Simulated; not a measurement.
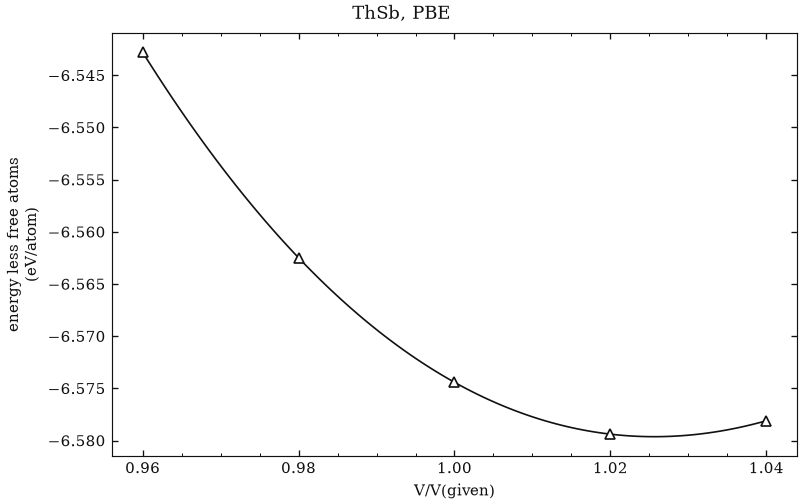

The figure shows the energy less free atoms against V/V(given) for ThSb, space group Fm-3m (No. 225).

Structure:
```
CELL_PARAMETERS angstrom
0.00000 3.15900 3.15900
3.15900 0.00000 3.15900
3.15900 3.15900 0.00000
ATOMIC_POSITIONS crystal
Th 0.00000 0.00000 0.00000
Sb 0.50000 0.50000 0.50000
```

Computed with an electronic-structure code: periodic Kohn-Sham DFT of a crystal at fixed atoms, scaled to the stated factor times the given cell; pressure positive in compression, energy less spherical unpolarised free atoms. Level: PBE, no spin-orbit coupling.

method all-electron LAPW; relativity scalar; k mesh 10×10×10; occupations Fermi–Dirac; smearing width 0.05 eV; basis error target 0.5 (meV/atom); nucleus Gaussian.

V(given) is 31.52 Å³/atom.

From this curve and the settings, what does the calculation give for the pressure at the same points?

The pressure falls from 6.054 GPa at V/V(given) 0.96 to −1.072 GPa at 1.04, and changes sign near 1.03.

```
V/V(given)  pressure (GPa)
      0.96           6.054
      0.98           3.982
      1.00           2.117
      1.02           0.438
      1.04          -1.072
```

Caveats: no spin-orbit coupling on heavy atoms.

Cost: 5 timed runs behind this (inputs of 2 atoms) needed 15 to 26 s of wall time each (median 16 s), on one thread (processor not recorded). The program was a development build.
